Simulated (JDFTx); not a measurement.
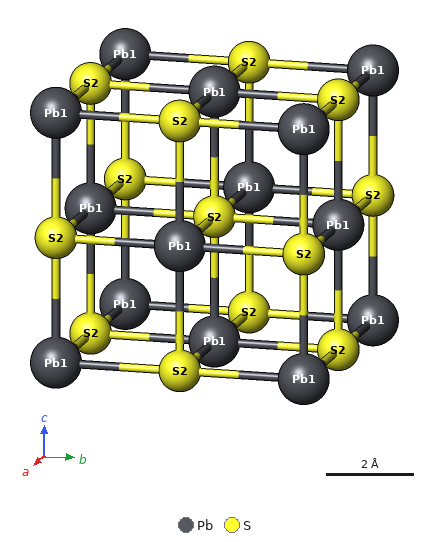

Fig. 1: The starting structure (ball-and-stick view of the cell 4 times as large as that of the calculation, set on its symmetry axes, seen slightly off an axis; atoms are numbered from 1 in the order of the input). Near neighbours in the crystal (not all of them lie inside the picture): Pb has 6 S at 2.97 Å; S has 6 Pb at 2.97 Å.

# Geometry relaxation, with input and output: PbS (part 1 of 2)

- system: PbS (Fm-3m, 2 atoms in the cell)
- method: Kohn-Sham DFT of a periodic cell, RPBE, PseudoDojo-SR-PBE-0.5-standard + PseudoDojo-SR-PBE-0.4.1-standard, no spin polarisation (JDFTx 1.7.0 (patched build))

The structure derives from an entry of the Crystallography Open Database.

The input:
```
lattice \
    0.0000000000     5.6044552541     5.6044552541 \
    5.6044552541     0.0000000000     5.6044552541 \
    5.6044552541     5.6044552541     0.0000000000
coords-type Lattice
ion Pb     0.0000000000     0.0000000000     0.0000000000 1
ion S      0.5000000000     0.5000000000     0.5000000000 1

ion-species pseudo/Pb.upf
ion-species pseudo/S.upf
elec-cutoff 28 224
elec-ex-corr gga-x-rpbe gga-c-pbe
kpoint-folding 8 8 8
elec-smearing Fermi 0.0018374661
elec-n-bands 16
electronic-SCF nIterations 100 energyDiffThreshold 1e-09
electronic-minimize nIterations 30 energyDiffThreshold 1e-7
forces-output-coords Cartesian
lattice-minimize nIterations 40 energyDiffThreshold 1e-6

dump-name run.$VAR
dump End Ecomponents EigStats BandEigs Kpoints Forces Stress
```

Command:
```bash
jdftx -c 1 -i PbS.in -o PbS.out
```

Output:
```
*************** JDFTx 1.7.0 (patched build) ***************

Input parsed successfully to the following command list (including defaults):
[... the input with its defaults ...]

---------- Setting up symmetries ----------

Found 48 point-group symmetries of the bravais lattice
Found 48 space-group symmetries with basis
Applied RMS atom displacement 0 bohrs to make symmetries exact.

---------- Initializing the Grid ----------
R =
[            0      5.60446      5.60446  ]
[      5.60446            0      5.60446  ]
[      5.60446      5.60446            0  ]
unit cell volume = 352.071
G =
[  -0.560553   0.560553   0.560553  ]
[   0.560553  -0.560553   0.560553  ]
[   0.560553   0.560553  -0.560553  ]
Minimum fftbox size, Smin = [  56  56  56  ]
Chosen fftbox size, S = [  56  56  56  ]

---------- Initializing tighter grid for wavefunction operations ----------
R =
[            0      5.60446      5.60446  ]
[      5.60446            0      5.60446  ]
[      5.60446      5.60446            0  ]
unit cell volume = 352.071
G =
[  -0.560553   0.560553   0.560553  ]
[   0.560553  -0.560553   0.560553  ]
[   0.560553   0.560553  -0.560553  ]
Minimum fftbox size, Smin = [  40  40  40  ]
Chosen fftbox size, S = [  40  40  40  ]

---------- Exchange Correlation functional ----------
Initialized LibXC exchange functional 'Hammer, Hansen, and Norskov'
Initialized LibXC correlation functional 'Perdew, Burke & Ernzerhof'

---------- Setting up pseudopotentials ----------
Width of ionic core gaussian charges (only for fluid interactions / plotting) set to 0

Reading pseudopotential file 'pseudo/Pb.upf':
  'Pb' pseudopotential, 'PBE' functional
  Generated using ONCVPSP code by D. R. Hamann
  14 valence electrons, 3 orbitals, 6 projectors, 1001 radial grid points, with lMax = 2
    5D    l: 2   occupation: 10.0   eigenvalue: -0.778248
    6S    l: 0   occupation:  2.0   eigenvalue: -0.442471
    6P    l: 1   occupation:  2.0   eigenvalue: -0.128539
  Core radius for overlap checks: 2.30 bohrs.

Reading pseudopotential file 'pseudo/S.upf':
  'S' pseudopotential, 'PBE' functional
  Generated using ONCVPSP code by D. R. Hamann
  6 valence electrons, 2 orbitals, 6 projectors, 1001 radial grid points, with lMax = 2
    3S    l: 0   occupation:  2.0   eigenvalue: -0.634163
    3P    l: 1   occupation:  4.0   eigenvalue: -0.257567
  Core radius for overlap checks: 1.43 bohrs.

Initialized 2 species with 2 total atoms.

Folded 1 k-points by 8x8x8 to 512 k-points.

---------- Setting up k-points, bands, fillings ----------
Reduced to 29 k-points under symmetry.
Computing the number of bands and number of electrons
Calculating initial fillings.
nElectrons:  20.000000   nBands: 16   nStates: 29

----- Setting up reduced wavefunction bases (one per k-point) -----
average nbasis = 2492.256 , ideal nbasis = 2491.502

---------- Setting up ewald sum ----------
Optimum gaussian width for ewald sums = 2.545447 bohr.
Real space sum over 1331 unit cells with max indices [  5  5  5  ]
Reciprocal space sum over 2197 terms with max indices [  6  6  6  ]

---------- Allocating electronic variables ----------
Initializing wave functions:  linear combination of atomic orbitals
Note: number of bands (16) exceeds available atomic orbitals (13)
Pb pseudo-atom occupations:   s ( 2 )  p ( 2 )  d ( 10 )
S pseudo-atom occupations:   s ( 2 )  p ( 4 )
	FillingsUpdate:  mu: +0.378100790  nElectrons: 20.000000
LCAOMinimize: Iter:   0  F: -70.5478523332716492  |grad|_K:  4.407e-03  alpha:  1.000e+00
	FillingsUpdate:  mu: +0.353050610  nElectrons: 20.000000
LCAOMinimize: Iter:   1  F: -70.5817658495059135  |grad|_K:  1.015e-03  alpha:  3.537e-01  linmin: -3.572e-01  cgtest:  9.029e-01
LCAOMinimize: Encountered beta<0, resetting CG.
[... 7 lines of inner loops ...]
LCAOMinimize: Iter:   5  F: -70.5833859881448547  |grad|_K:  3.410e-08  alpha:  1.013e+00  linmin:  1.524e-03  cgtest:  4.563e-02
	FillingsUpdate:  mu: +0.347272909  nElectrons: 20.000000
LCAOMinimize: Iter:   6  F: -70.5833859881469294  |grad|_K:  1.291e-08  alpha:  5.550e-01  linmin:  4.211e-02  cgtest: -1.620e-01
LCAOMinimize: Converged (|Delta F|<1.000000e-06 for 2 iters).

--------- Lattice Minimization ---------

-------- Electronic minimization -----------
Will mix electronic density at each iteration.
	FillingsUpdate:  mu: +0.347272909  nElectrons: 20.000000
	FillingsUpdate:  mu: +0.335501593  nElectrons: 20.000000
SCF: Cycle:  0   F: -70.612513792278165   dF: -2.913e-02   |Residual|: 4.287e-02   |deigs|: 1.253e-01
	FillingsUpdate:  mu: +0.332051656  nElectrons: 20.000000
SCF: Cycle:  1   F: -70.615903561176012   dF: -3.390e-03   |Residual|: 1.260e-02   |deigs|: 1.251e-02
	FillingsUpdate:  mu: +0.331673562  nElectrons: 20.000000
SCF: Cycle:  2   F: -70.616036207537022   dF: -1.326e-04   |Residual|: 4.953e-03   |deigs|: 3.311e-03
	FillingsUpdate:  mu: +0.332265615  nElectrons: 20.000000
SCF: Cycle:  3   F: -70.616056350342689   dF: -2.014e-05   |Residual|: 8.795e-04   |deigs|: 1.368e-03
	FillingsUpdate:  mu: +0.332373031  nElectrons: 20.000000
SCF: Cycle:  4   F: -70.616059187503723   dF: -2.837e-06   |Residual|: 4.499e-04   |deigs|: 4.087e-04
	FillingsUpdate:  mu: +0.332498886  nElectrons: 20.000000
SCF: Cycle:  5   F: -70.616060335368147   dF: -1.148e-06   |Residual|: 1.244e-04   |deigs|: 3.241e-04
	FillingsUpdate:  mu: +0.332500463  nElectrons: 20.000000
SCF: Cycle:  6   F: -70.616060688758537   dF: -3.534e-07   |Residual|: 4.466e-05   |deigs|: 2.453e-04
	FillingsUpdate:  mu: +0.332506327  nElectrons: 20.000000
SCF: Cycle:  7   F: -70.616060852037990   dF: -1.633e-07   |Residual|: 1.051e-05   |deigs|: 2.931e-04
	FillingsUpdate:  mu: +0.332507509  nElectrons: 20.000000
SCF: Cycle:  8   F: -70.616060904461278   dF: -5.242e-08   |Residual|: 6.368e-06   |deigs|: 1.724e-04
	FillingsUpdate:  mu: +0.332507262  nElectrons: 20.000000
SCF: Cycle:  9   F: -70.616060930712109   dF: -2.625e-08   |Residual|: 4.455e-06   |deigs|: 2.300e-04
	FillingsUpdate:  mu: +0.332507716  nElectrons: 20.000000
SCF: Cycle: 10   F: -70.616060936743906   dF: -6.032e-09   |Residual|: 2.440e-06   |deigs|: 1.099e-04
	FillingsUpdate:  mu: +0.332508045  nElectrons: 20.000000
SCF: Cycle: 11   F: -70.616060940733220   dF: -3.989e-09   |Residual|: 1.915e-06   |deigs|: 1.588e-04
	FillingsUpdate:  mu: +0.332508824  nElectrons: 20.000000
SCF: Cycle: 12   F: -70.616060941574830   dF: -8.416e-10   |Residual|: 3.406e-06   |deigs|: 8.210e-05
	FillingsUpdate:  mu: +0.332508402  nElectrons: 20.000000
SCF: Cycle: 13   F: -70.616060942202139   dF: -6.273e-10   |Residual|: 6.652e-07   |deigs|: 1.469e-04
SCF: Converged (|Delta E|<1.000000e-09 for 2 iters).

Setting wave functions to eigenvectors of Hamiltonian
# Lattice vectors:
R =
[            0      5.60446      5.60446  ]
[      5.60446            0      5.60446  ]
[      5.60446      5.60446            0  ]
unit cell volume = 352.071

# Strain tensor in Cartesian coordinates:
[            0            0            0  ]
[            0            0            0  ]
[            0            0            0  ]

# Stress tensor in Cartesian coordinates [Eh/a0^3]:
[ -0.000139386            0            0  ]
[            0 -0.000139386            0  ]
[            0            0 -0.000139386  ]

# Ionic positions in lattice coordinates:
ion Pb   0.000000000000000   0.000000000000000   0.000000000000000 1
ion S   0.500000000000000   0.500000000000000   0.500000000000000 1

# Forces in Cartesian coordinates:
force Pb  -0.000000000000000   0.000000000000000  -0.000000000000000 1
force S  -0.000000000000000   0.000000000000000  -0.000000000000000 1

# Energy components:
   Eewald =      -55.6148220175670716
       EH =       15.2853418017015468
     Eloc =      -43.4837308058063883
      Enl =      -12.9765540049071593
      Exc =      -23.2003686342111202
 Exc_core =       10.8543997771609870
       KE =       38.5196759877024206
-------------------------------------
     Etot =      -70.6160578959267866
       TS =        0.0000030462753468
-------------------------------------
        F =      -70.6160609422021395

LatticeMinimize: Iter:   0  F: -70.616060942202139  |grad|_K:  1.204e-02

#--- Lowdin population analysis ---
# oxidation-state Pb +0.513
# oxidation-state S -0.469

-------- Electronic minimization -----------
Will mix electronic density at each iteration.
	FillingsUpdate:  mu: +0.332508402  nElectrons: 20.000000
	FillingsUpdate:  mu: +0.330835600  nElectrons: 20.000000
SCF: Cycle:  0   F: -70.616202497449265   dF: -2.592e-06   |Residual|: 2.583e-04   |deigs|: 8.734e-05
	FillingsUpdate:  mu: +0.330842783  nElectrons: 20.000000
SCF: Cycle:  1   F: -70.616202594768438   dF: -9.732e-08   |Residual|: 1.111e-04   |deigs|: 8.299e-05
	FillingsUpdate:  mu: +0.330851899  nElectrons: 20.000000
SCF: Cycle:  2   F: -70.616202614201597   dF: -1.943e-08   |Residual|: 4.271e-05   |deigs|: 5.892e-05
	FillingsUpdate:  mu: +0.330853111  nElectrons: 20.000000
SCF: Cycle:  3   F: -70.616202615689502   dF: -1.488e-09   |Residual|: 2.328e-05   |deigs|: 3.933e-05
	FillingsUpdate:  mu: +0.330856925  nElectrons: 20.000000
SCF: Cycle:  4   F: -70.616202616077004   dF: -3.875e-10   |Residual|: 6.461e-06   |deigs|: 3.500e-05
	FillingsUpdate:  mu: +0.330857226  nElectrons: 20.000000
SCF: Cycle:  5   F: -70.616202616190677   dF: -1.137e-10   |Residual|: 2.300e-06   |deigs|: 3.425e-05
SCF: Converged (|Delta E|<1.000000e-09 for 2 iters).

Setting wave functions to eigenvectors of Hamiltonian
LatticeMinimize: 	Wolfe criterion not satisfied: alpha: 1  (E-E0)/|gdotd0|: -0.977739  gdotd/gdotd0: 0.956471 (taking cubic step)

-------- Electronic minimization -----------
Will mix electronic density at each iteration.
	FillingsUpdate:  mu: +0.330857226  nElectrons: 20.000000
	FillingsUpdate:  mu: +0.327531756  nElectrons: 20.000000
SCF: Cycle:  0   F: -70.616466760542707   dF: -1.039e-05   |Residual|: 5.204e-04   |deigs|: 1.051e-04
	FillingsUpdate:  mu: +0.327544013  nElectrons: 20.000000
SCF: Cycle:  1   F: -70.616467004865399   dF: -2.443e-07   |Residual|: 2.217e-04   |deigs|: 1.282e-04
	FillingsUpdate:  mu: +0.327562084  nElectrons: 20.000000
SCF: Cycle:  2   F: -70.616467074420171   dF: -6.955e-08   |Residual|: 8.495e-05   |deigs|: 8.995e-05
	FillingsUpdate:  mu: +0.327566831  nElectrons: 20.000000
SCF: Cycle:  3   F: -70.616467079248068   dF: -4.828e-09   |Residual|: 3.509e-05   |deigs|: 3.887e-05
	FillingsUpdate:  mu: +0.327572705  nElectrons: 20.000000
SCF: Cycle:  4   F: -70.616467080461774   dF: -1.214e-09   |Residual|: 6.025e-06   |deigs|: 3.201e-05
	FillingsUpdate:  mu: +0.327573800  nElectrons: 20.000000
SCF: Cycle:  5   F: -70.616467080762817   dF: -3.010e-10   |Residual|: 5.029e-06   |deigs|: 3.383e-05
	FillingsUpdate:  mu: +0.327574623  nElectrons: 20.000000
SCF: Cycle:  6   F: -70.616467080896555   dF: -1.337e-10   |Residual|: 3.120e-06   |deigs|: 7.047e-05
SCF: Converged (|Delta E|<1.000000e-09 for 2 iters).

Setting wave functions to eigenvectors of Hamiltonian
# Lattice vectors:
R =
[            0      5.62101      5.62101  ]
[      5.62101            0      5.62101  ]
[      5.62101      5.62101            0  ]
unit cell volume = 355.201

# Strain tensor in Cartesian coordinates:
[   0.00295463            0            0  ]
[            0   0.00295463            0  ]
[            0            0   0.00295463  ]

# Stress tensor in Cartesian coordinates [Eh/a0^3]:
[  -0.00012032            0            0  ]
[            0  -0.00012032            0  ]
[            0            0  -0.00012032  ]

# Ionic positions in lattice coordinates:
ion Pb  -0.000000000000000   0.000000000000000  -0.000000000000000 1
ion S   0.500000000000000   0.500000000000000   0.500000000000000 1

# Forces in Cartesian coordinates:
force Pb   0.000000000000000  -0.000000000000000   0.000000000000000 1
force S   0.000000000000000  -0.000000000000000  -0.000000000000000 1

# Energy components:
   Eewald =      -55.4509851269667422
       EH =       15.3656530198568948
     Eloc =      -43.7220799761269916
      Enl =      -12.9789709704457472
      Exc =      -23.1964656124853796
 Exc_core =       10.8543997868274360
       KE =       38.5119841286154241
-------------------------------------
     Etot =      -70.6164647507251146
       TS =        0.0000023301714413
-------------------------------------
        F =      -70.6164670808965553

LatticeMinimize: Iter:   1  F: -70.616467080896555  |grad|_K:  1.048e-02  alpha:  3.000e+00  linmin: -1.000e+00

#--- Lowdin population analysis ---
# oxidation-state Pb +0.518
# oxidation-state S -0.474

-------- Electronic minimization -----------
Will mix electronic density at each iteration.
	FillingsUpdate:  mu: +0.327574623  nElectrons: 20.000000
	FillingsUpdate:  mu: +0.296104203  nElectrons: 20.000000
SCF: Cycle:  0   F: -70.617773704888165   dF: -8.647e-04   |Residual|: 4.943e-03   |deigs|: 4.997e-04
	FillingsUpdate:  mu: +0.296172858  nElectrons: 20.000000
SCF: Cycle:  1   F: -70.617797562935920   dF: -2.386e-05   |Residual|: 1.992e-03   |deigs|: 1.091e-03
	FillingsUpdate:  mu: +0.296319218  nElectrons: 20.000000
SCF: Cycle:  2   F: -70.617801979850441   dF: -4.417e-06   |Residual|: 6.852e-04   |deigs|: 6.596e-04
	FillingsUpdate:  mu: +0.296413192  nElectrons: 20.000000
SCF: Cycle:  3   F: -70.617802247421821   dF: -2.676e-07   |Residual|: 2.541e-04   |deigs|: 9.855e-05
	FillingsUpdate:  mu: +0.296445318  nElectrons: 20.000000
SCF: Cycle:  4   F: -70.617802349720179   dF: -1.023e-07   |Residual|: 7.610e-05   |deigs|: 1.038e-04
	FillingsUpdate:  mu: +0.296453022  nElectrons: 20.000000
SCF: Cycle:  5   F: -70.617802371296747   dF: -2.158e-08   |Residual|: 3.600e-05   |deigs|: 2.479e-05
	FillingsUpdate:  mu: +0.296462222  nElectrons: 20.000000
SCF: Cycle:  6   F: -70.617802378825843   dF: -7.529e-09   |Residual|: 1.011e-05   |deigs|: 1.458e-05
	FillingsUpdate:  mu: +0.296464262  nElectrons: 20.000000
SCF: Cycle:  7   F: -70.617802381280313   dF: -2.454e-09   |Residual|: 4.624e-06   |deigs|: 2.271e-05
	FillingsUpdate:  mu: +0.296464115  nElectrons: 20.000000
SCF: Cycle:  8   F: -70.617802382149733   dF: -8.694e-10   |Residual|: 2.693e-06   |deigs|: 1.221e-05
	FillingsUpdate:  mu: +0.296464119  nElectrons: 20.000000
SCF: Cycle:  9   F: -70.617802382486758   dF: -3.370e-10   |Residual|: 1.107e-06   |deigs|: 1.412e-05
SCF: Converged (|Delta E|<1.000000e-09 for 2 iters).

Setting wave functions to eigenvectors of Hamiltonian
# Lattice vectors:
R =
[            0      5.73076      5.73076  ]
[      5.73076            0      5.73076  ]
[      5.73076      5.73076            0  ]
unit cell volume = 376.415

# Strain tensor in Cartesian coordinates:
[     0.022537            0            0  ]
[            0     0.022537            0  ]
[            0            0     0.022537  ]

# Stress tensor in Cartesian coordinates [Eh/a0^3]:
[ -1.08741e-05            0            0  ]
[            0 -1.08741e-05            0  ]
[            0            0 -1.08741e-05  ]
```
